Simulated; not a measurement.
Geometry relaxation of W12S23 (part 1 of 3)

- system: W12S23 (defect cell, 35 atoms in the cell)
- method: DFT PBE+D3(BJ), scalar-relativistic, plane waves, PAW, no spin polarisation

The structure derives from a Materials Project entry. It belongs to a series of runs on one base structure; here: S vacancy (site i), charge +0, atoms relaxed at the host's cell.

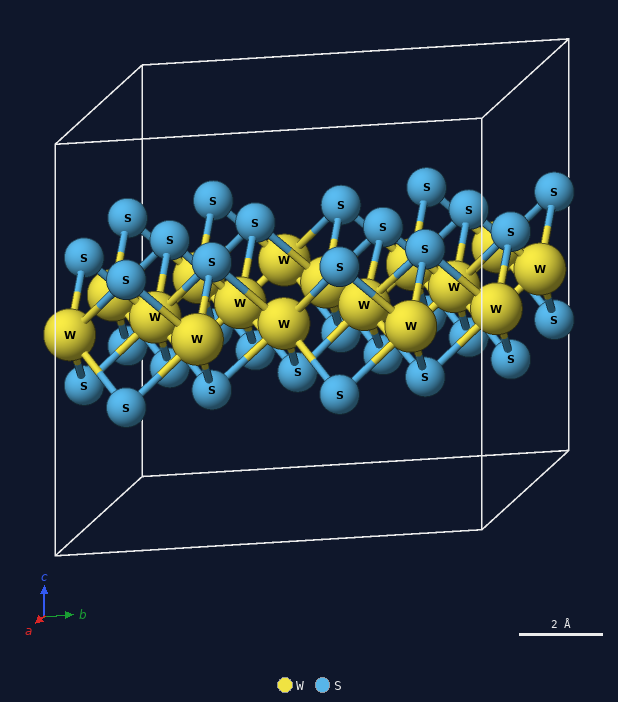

**Figure 1.** The structure as given in the input (ball-and-stick view of the cell of the calculation, with the vacuum cut short, seen slightly off an axis). An atom can appear more than once, as a periodic image. Near neighbours in the periodic cell (some may lie outside the picture): W has 5 S at 2.33 to 2.48 Å; W has 6 S at 2.41 Å; S has 3 W at 2.33 to 2.48 Å.

The input:
```yaml
crystal:
  lattice:
    - [0.0, -10.9455797038, 0.0]
    - [-9.4791500826, 5.4727898519, 0.0]
    - [0.0, 0.0, -16.939467192]
  atoms:
    - { symbol: W, position: [0.6620565428, 0.6556678233, -0.0006627433] }
    - { symbol: W, position: [0.5, 0.8333333333, 0.0] }
    - { symbol: W, position: [0.6666666667, 0.1666666667, 0.0] }
    - { symbol: W, position: [0.4985984021, 0.3315884308, -0.0045590276] }
    - { symbol: W, position: [0.3333333333, 0.5, 0.0] }
    - { symbol: W, position: [0.1666666667, 0.6666666667, 0.0] }
    - { symbol: W, position: [0.0, 0.8333333333, 0.0] }
    - { symbol: W, position: [0.3333333333, 0.0, 0.0] }
    - { symbol: W, position: [0.1666666667, 0.1666666667, 0.0] }
    - { symbol: W, position: [0.0, 0.3333333333, 0.0] }
    - { symbol: W, position: [0.8306103271, 0.5016481144, -0.0029826767] }
    - { symbol: W, position: [0.8333333333, 1.0, 0.0] }
    - { symbol: S, position: [0.5, 0.6666666667, 0.0930373795] }
    - { symbol: S, position: [0.6666666667, 0.0, 0.0930373795] }
    - { symbol: S, position: [0.5, 0.1666666667, 0.0930373795] }
    - { symbol: S, position: [0.3333333333, 0.3333333333, 0.0930373795] }
    - { symbol: S, position: [0.1666666667, 0.5, 0.0930373795] }
    - { symbol: S, position: [0.0, 0.6666666667, 0.0930373795] }
    - { symbol: S, position: [0.3333333333, 0.8333333333, 0.0930373795] }
    - { symbol: S, position: [0.1666666667, 1.0, 0.0930373795] }
    - { symbol: S, position: [1.0, 0.1666666667, 0.0930373795] }
    - { symbol: S, position: [0.8333333333, 0.3333333333, 0.0930373795] }
    - { symbol: S, position: [0.8333333333, 0.8333333333, 0.0930373795] }
    - { symbol: S, position: [0.6666666667, 0.5, 0.9069626205] }
    - { symbol: S, position: [0.5, 0.6666666667, 0.9069626205] }
    - { symbol: S, position: [0.6666666667, 0.0, 0.9069626205] }
    - { symbol: S, position: [0.5, 0.1666666667, 0.9069626205] }
    - { symbol: S, position: [0.3333333333, 0.3333333333, 0.9069626205] }
    - { symbol: S, position: [0.1666666667, 0.5, 0.9069626205] }
    - { symbol: S, position: [0.0, 0.6666666667, 0.9069626205] }
    - { symbol: S, position: [0.3333333333, 0.8333333333, 0.9069626205] }
    - { symbol: S, position: [0.1666666667, 1.0, 0.9069626205] }
    - { symbol: S, position: [1.0, 0.1666666667, 0.9069626205] }
    - { symbol: S, position: [0.8333333333, 0.3333333333, 0.9069626205] }
    - { symbol: S, position: [0.8333333333, 0.8333333333, 0.9069626205] }
  host:
    lattice:
      - [3.1597166942, 0.0, 0.0]
      - [-1.5798583471, 2.7363949259, 0.0]
      - [0.0, 0.0, 16.939467192]
    atoms:
      - { symbol: W, position: [0.3333333333, 0.6666666667, 0.0] }
      - { symbol: S, position: [0.6666666667, 0.3333333333, 0.9069626205] }
      - { symbol: S, position: [0.6666666667, 0.3333333333, 0.0930373795] }
basis:
  ecutwfc: 420
  xc_grid: 2
kpoints:
  mp_grid: { grid: [2, 2, 2], shift: [0.0, 0.0, 0.0] }
hamiltonian:
  xc: pbe
  dispersion: d3bj
scf:
  occupations: { method: gaussian, width: 0.01 }
output:
  forces: true
  stress: false
  eigenvalues: true
  charged_corrections:
    defect_position: [0.66666667, 0.5, 0.09303738]
    epsilon: [[5.6101, 0.0, 0.0], [0.0, 5.6101, 0.0], [0.0, 0.0, 1.4325]]
  write_density: true
  write_potential: true
  elf: true
  volumetric_format: npy
relax:
  adjacent_minimum: "off"
  f_tol: 0.025
  max_steps: 45
```

Run on 4 threads of Intel Xeon (Sapphire Rapids), 32 GiB of memory available, shared host.

Run as:
```bash
dft run input.yaml --threads 4 --pin off --max-ram 10240MiB --backend cpu --events-out ev --progress --plain --runs-dir out
```

The program's output:
```
Engine: dft, x86_64-unknown-linux-gnu
Pseudopotentials: kind: paw
Pseudopotential: W, paw, valence charge 14, recommended cutoff 420 eV (normal), W.paw
Pseudopotential: S, paw, valence charge 6, recommended cutoff 420 eV (normal), S.paw
Functional definition: PBE
  parameter kappa = 0.804
  parameter beta = 0.06672455060314922
  exchange = pbe_x(kappa = kappa, mu = beta*pi^2/3)
  correlation = pbe_c(beta = beta)
Crystal: 35 atoms, lattice volume = 1757.551 Å³
Basis set: ecut = 420 eV, 34413 PW (Γ), exchange–correlation on 150×150×240 points (8 copies of the dense FFT grid, shifted against one another)
Bands: 188, of which v1, the nominal top of the filled ones, is band 153 counted from 1 (152 counted from 0)
Symmetry: 1 space group operations
Space group: P1 (ITA 1), of the structure as read, at distance tolerance 1.2e-4 Å
k-points: 8
Non-local potential: W, projectors of the file, l = 0: 3, l = 1: 2, l = 2: 2, l = 3: 1
Non-local potential: S, projectors of the file, l = 0: 2, l = 1: 2, l = 2: 2
PAW form: soft (Blöchl's): semilocal exchange-correlation on the pseudo side does not see the compensation charge
PAW one-centre angular grid: W, 590 points (default); XC on 64 Gauss nodes
PAW one-centre angular grid: S, 110 points (default); XC on 64 Gauss nodes
Initial density: superposition of atomic densities (neutral atoms: chi_scale 0, normalization atom), corrected by the library's trained network
Initial wavefunctions: pseudopotential atomic-orbital guess
Functional: x = pbe(κ = 0.804, μ = 0.2195149727645171), c = pbe(β = 0.06672455060314922)
SCF iter   1: F=—  HF=-145402.642241 eV  |F-HF|=—  |Δ(HF+E_count)|=         —  Δρ=3.90e-3  dr2=2.91e-1  ethr=1.77e-3  ⟨swp⟩=8.2  Hψ=7249  notcnv=0  defer=13
preconditioner: auto → Resta (q_TF=auto, 2.039 Å⁻¹)  ε∞=3.4  [insulator: Δε(μ)=1.304 eV  Ē_g=8.211 eV  σ=0.010 eV  W_gap=1.00  n_scr=262 (ndim 8)  ℏωp=12.8 eV  f_vac=0.611  D(μ)=0.00/eV (n_scr^D=0)  ε∞_Penn≈3.4  vacuum switching on, ρ_ref=4.9e-3 e/Å³]
SCF iter   2: F=—  HF=-145402.661697 eV  |F-HF|=—  |Δ(HF+E_count)|=   1.95e-2  Δρ=2.20e-3  dr2=1.27e-1  ethr=9.52e-5  ⟨swp⟩=3.0  Hψ=2509  notcnv=0  defer=240
SCF iter   3: F=—  HF=-145402.672005 eV  |F-HF|=—  |Δ(HF+E_count)|=   1.03e-2  Δρ=1.36e-3  dr2=4.45e-2  ethr=4.14e-5  ⟨swp⟩=3.8  Hψ=1992  notcnv=0  defer=240
SCF iter   4: F=—  HF=-145402.680898 eV  |F-HF|=—  |Δ(HF+E_count)|=   8.89e-3  Δρ=7.13e-4  dr2=1.49e-2  ethr=1.46e-5  ⟨swp⟩=3.8  Hψ=2102  notcnv=0  defer=240
SCF iter   5: F=—  HF=-145402.682772 eV  |F-HF|=—  |Δ(HF+E_count)|=   1.87e-3  Δρ=2.05e-4  dr2=7.53e-4  ethr=4.87e-6  ⟨swp⟩=2.0  Hψ=2326  notcnv=0  defer=240
SCF iter   6: F=—  HF=-145402.683079 eV  |F-HF|=—  |Δ(HF+E_count)|=   3.07e-4  Δρ=8.86e-5  dr2=4.00e-4  ethr=2.46e-7  ⟨swp⟩=3.5  Hψ=2619  notcnv=0  defer=240
SCF iter   7: F=—  HF=-145402.683056 eV  |F-HF|=—  |Δ(HF+E_count)|=   2.26e-5  Δρ=4.39e-5  dr2=1.02e-4  ethr=1.31e-7  ⟨swp⟩=2.0  Hψ=1836  notcnv=0  defer=240
SCF iter   8: F=-145402.683047 eV  HF=-145402.683051 eV  |F-HF|=4.05e-6  |Δ(HF+E_count)|=   4.89e-6  Δρ=1.78e-5  dr2=1.13e-5  ethr=5.11e-9  ⟨swp⟩=25.2  Hψ=18303  notcnv=0
SCF 1 converged in 8 iterations: F = -145402.683047 eV  dr2 = 1.13e-5
  greatest PAW one-centre occupation: 1.000 electrons in one spin orbital (limit 2), on the W atom at site 0 (counted from 0), in its partial waves of l = 0
relax step   1: F+E_penalty+E_count = -145402.68304708 eV  Δ(F+E_penalty+E_count) = +0.000e0 eV  max|allowed force component| = 1.523e0 eV/Å  Δτ_max = 0.0000 Å  (8 SCF iters, dr2 threshold 1.56e-5 eV, accepted)
Initial density: handed on by an earlier stage of this run
Initial wavefunctions: those handed on with the density
iter 1 solved again at ethr=2.10e-4 eV; its pass at ethr=3.10e-3 eV (dr2=6.42e-1 eV) is discarded
SCF iter   1: F=—  HF=-145402.845286 eV  |F-HF|=—  |Δ(HF+E_count)|=         —  Δρ=5.59e-3  dr2=6.65e-1  ethr=2.10e-4  ⟨swp⟩=2.2  Hψ=5688  notcnv=0  defer=240
preconditioner: auto → Resta (q_TF=auto, 2.039 Å⁻¹)  ε∞=3.4  [insulator: Δε(μ)=1.199 eV  Ē_g=8.238 eV  σ=0.010 eV  W_gap=1.00  n_scr=262 (ndim 8)  ℏωp=12.8 eV  f_vac=0.611  D(μ)=0.00/eV (n_scr^D=0)  ε∞_Penn≈3.4  vacuum switching on, ρ_ref=4.9e-3 e/Å³]
SCF iter   2: F=—  HF=-145402.811626 eV  |F-HF|=—  |Δ(HF+E_count)|=   3.37e-2  Δρ=3.38e-3  dr2=4.69e-1  ethr=2.10e-4  ⟨swp⟩=5.2  Hψ=2033  notcnv=0  defer=246
SCF iter   3: F=—  HF=-145402.767600 eV  |F-HF|=—  |Δ(HF+E_count)|=   4.40e-2  Δρ=2.14e-3  dr2=8.17e-2  ethr=1.53e-4  ⟨swp⟩=4.2  Hψ=1892  notcnv=0  defer=240
SCF iter   4: F=—  HF=-145402.762500 eV  |F-HF|=—  |Δ(HF+E_count)|=   5.10e-3  Δρ=7.50e-4  dr2=1.09e-2  ethr=2.67e-5  ⟨swp⟩=2.4  Hψ=2123  notcnv=0  defer=240
SCF iter   5: F=—  HF=-145402.761752 eV  |F-HF|=—  |Δ(HF+E_count)|=   7.47e-4  Δρ=2.03e-4  dr2=1.23e-3  ethr=3.56e-6  ⟨swp⟩=2.8  Hψ=1992  notcnv=0  defer=240
SCF iter   6: F=—  HF=-145402.761746 eV  |F-HF|=—  |Δ(HF+E_count)|=   5.83e-6  Δρ=6.76e-5  dr2=1.26e-4  ethr=4.02e-7  ⟨swp⟩=2.5  Hψ=2146  notcnv=0  defer=240
SCF iter   7: F=-145402.761735 eV  HF=-145402.761760 eV  |F-HF|=2.53e-5  |Δ(HF+E_count)|=   1.38e-5  Δρ=3.46e-5  dr2=4.61e-5  ethr=3.27e-8  ⟨swp⟩=24.6  Hψ=18449  notcnv=0
SCF 2 converged in 7 iterations: F = -145402.761735 eV  dr2 = 4.61e-5
  greatest PAW one-centre occupation: 1.000 electrons in one spin orbital (limit 2), on the W atom at site 3 (counted from 0), in its partial waves of l = 0
relax step   2: F+E_penalty+E_count = -145402.76173491 eV  Δ(F+E_penalty+E_count) = -7.869e-2 eV  max|allowed force component| = 1.066e0 eV/Å  Δτ_max = 0.1948 Å  (7 SCF iters, dr2 threshold 1.00e-4 eV, accepted)
SCF iter   1: F=—  HF=-145403.043324 eV  |F-HF|=—  |Δ(HF+E_count)|=         —  Δρ=3.13e-3  dr2=2.07e-1  ethr=6.18e-4  ⟨swp⟩=5.0  Hψ=2988  notcnv=0  defer=234
preconditioner: auto → Resta (q_TF=auto, 2.039 Å⁻¹)  ε∞=3.4  [insulator: Δε(μ)=1.443 eV  Ē_g=8.242 eV  σ=0.010 eV  W_gap=1.00  n_scr=262 (ndim 8)  ℏωp=12.8 eV  f_vac=0.611  D(μ)=0.00/eV (n_scr^D=0)  ε∞_Penn≈3.4  vacuum switching on, ρ_ref=4.9e-3 e/Å³]
SCF iter   2: F=—  HF=-145403.030086 eV  |F-HF|=—  |Δ(HF+E_count)|=   1.32e-2  Δρ=1.89e-3  dr2=1.53e-1  ethr=6.76e-5  ⟨swp⟩=3.1  Hψ=2474  notcnv=0  defer=240
SCF iter   3: F=—  HF=-145403.015385 eV  |F-HF|=—  |Δ(HF+E_count)|=   1.47e-2  Δρ=1.21e-3  dr2=2.09e-2  ethr=5.00e-5  ⟨swp⟩=3.8  Hψ=1924  notcnv=0  defer=240
SCF iter   4: F=—  HF=-145403.015510 eV  |F-HF|=—  |Δ(HF+E_count)|=   1.24e-4  Δρ=3.48e-4  dr2=2.98e-3  ethr=6.83e-6  ⟨swp⟩=3.0  Hψ=2680  notcnv=0  defer=240
SCF iter   5: F=—  HF=-145403.015304 eV  |F-HF|=—  |Δ(HF+E_count)|=   2.06e-4  Δρ=1.11e-4  dr2=3.05e-4  ethr=9.74e-7  ⟨swp⟩=2.0  Hψ=1870  notcnv=0  defer=240
SCF iter   6: F=—  HF=-145403.015301 eV  |F-HF|=—  |Δ(HF+E_count)|=   3.15e-6  Δρ=5.28e-5  dr2=1.04e-4  ethr=9.96e-8  ⟨swp⟩=3.0  Hψ=2511  notcnv=0  defer=240
SCF iter   7: F=-145403.015294 eV  HF=-145403.015299 eV  |F-HF|=5.44e-6  |Δ(HF+E_count)|=   1.49e-6  Δρ=2.01e-5  dr2=1.30e-5  ethr=2.32e-8  ⟨swp⟩=23.0  Hψ=18081  notcnv=0
SCF 3 converged in 7 iterations: F = -145403.015294 eV  dr2 = 1.30e-5
relax step   3: F+E_penalty+E_count = -145403.01529371 eV  Δ(F+E_penalty+E_count) = -2.536e-1 eV  max|allowed force component| = 9.520e-2 eV/Å  Δτ_max = 0.1032 Å  (7 SCF iters, dr2 threshold 7.11e-5 eV, accepted)
SCF iter   1: F=—  HF=-145403.015880 eV  |F-HF|=—  |Δ(HF+E_count)|=         —  Δρ=2.62e-4  dr2=8.52e-4  ethr=5.44e-6  ⟨swp⟩=3.0  Hψ=2712  notcnv=0  defer=240
preconditioner: auto → Resta (q_TF=auto, 2.039 Å⁻¹)  ε∞=3.4  [insulator: Δε(μ)=1.395 eV  Ē_g=8.226 eV  σ=0.010 eV  W_gap=1.00  n_scr=262 (ndim 8)  ℏωp=12.8 eV  f_vac=0.611  D(μ)=0.00/eV (n_scr^D=0)  ε∞_Penn≈3.4  vacuum switching on, ρ_ref=4.9e-3 e/Å³]
SCF iter   2: F=—  HF=-145403.015714 eV  |F-HF|=—  |Δ(HF+E_count)|=   1.67e-4  Δρ=1.38e-4  dr2=2.74e-4  ethr=2.79e-7  ⟨swp⟩=2.0  Hψ=2461  notcnv=0  defer=240
SCF iter   3: F=—  HF=-145403.015706 eV  |F-HF|=—  |Δ(HF+E_count)|=   7.77e-6  Δρ=7.85e-5  dr2=2.52e-4  ethr=8.94e-8  ⟨swp⟩=2.0  Hψ=2196  notcnv=0  defer=240
SCF iter   4: F=—  HF=-145403.015696 eV  |F-HF|=—  |Δ(HF+E_count)|=   9.90e-6  Δρ=1.74e-5  dr2=9.25e-6  ethr=8.22e-8  ⟨swp⟩=2.0  Hψ=1794  notcnv=0  defer=240
SCF iter   5: F=—  HF=-145403.016878 eV  |F-HF|=—  |Δ(HF+E_count)|=   1.18e-3  Δρ=1.06e-5  dr2=6.04e-6  ethr=3.02e-9  ⟨swp⟩=3.0  Hψ=2187  notcnv=0  defer=240
SCF iter   6: F=—  HF=-145403.016878 eV  |F-HF|=—  |Δ(HF+E_count)|=   4.79e-7  Δρ=3.34e-6  dr2=3.05e-7  ethr=1.97e-9  ⟨swp⟩=2.0  Hψ=1851  notcnv=0  defer=240
SCF iter   7: F=-145403.016878 eV  HF=-145403.016878 eV  |F-HF|=2.55e-8  |Δ(HF+E_count)|=   4.44e-8  Δρ=1.64e-6  dr2=8.96e-8  ethr=3.27e-11  ⟨swp⟩=18.4  Hψ=13772  notcnv=0
SCF 4 converged in 7 iterations: F = -145403.016878 eV  dr2 = 8.96e-8
relax step   4: F+E_penalty+E_count = -145403.01687791 eV  Δ(F+E_penalty+E_count) = -1.584e-3 eV  max|allowed force component| = 6.805e-3 eV/Å  Δτ_max = 0.0073 Å  (7 SCF iters, accepted)
```

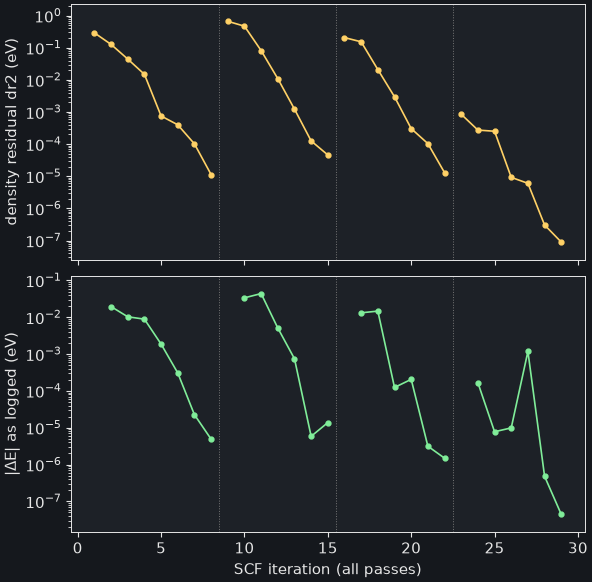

**Figure 2.** Convergence of the self-consistent field: density residual dr2 and size of the energy change against the SCF iteration. The dotted lines part the SCF passes of the relaxation: geometry steps, rejected trials and re-solves on a re-selected basis. The passes take 8, 7, 7 and 7 iterations.

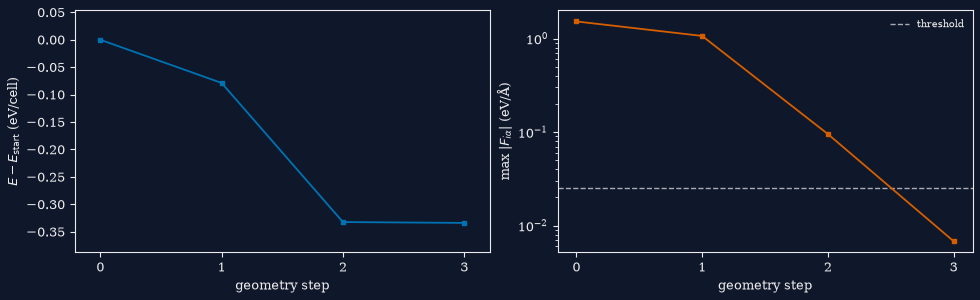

**Figure 3.** Progress of the relaxation, step by step (the first geometry is step 0 here and step 1 in the log).

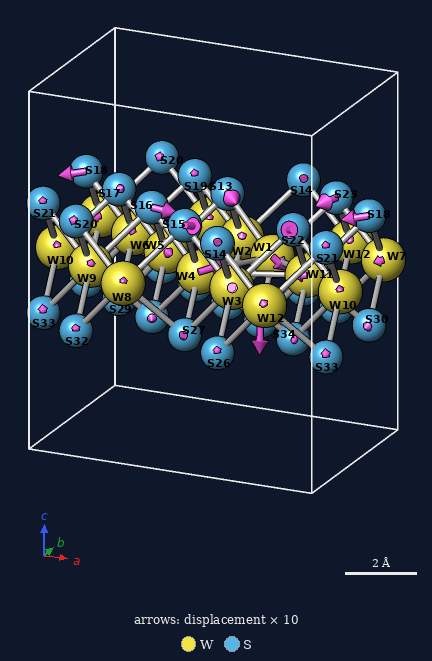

**Figure 4.** The starting structure with the displacements as pink arrows, magnified 10 times (ball-and-stick view of the cell of the calculation, with the vacuum cut short, seen slightly off an axis). S24 moves most: 0.10 Å. Largest moves by element: S 0.10 Å, W 0.09 Å. The cell doesn't change. Among the contacts that change: W4–W11 3.148 → 3.031 Å, W1–S23 2.484 → 2.410 Å, W1–S35 2.470 → 2.399 Å, W11–S22 2.469 → 2.410 Å. Among the angles that change: W4–S24–W11 83.6° → 78.8°, W1–S24–W4 81.5° → 78.8°, W4–S15–W8 80.5° → 83.2°. Over 3 geometry steps the energy falls by 0.334 eV per cell of the calculation. Largest force component: 1.5 eV/Å at the start, 0.0068 eV/Å at the end. (Atoms are counted from 1 in the order of the input.)

The PBE+D3(BJ) relaxation behind this (35 atoms in its input) took 2.6 min on 4 threads of Intel Xeon Platinum 8488C (Sapphire Rapids). The machine was shared, and the program was a development build.
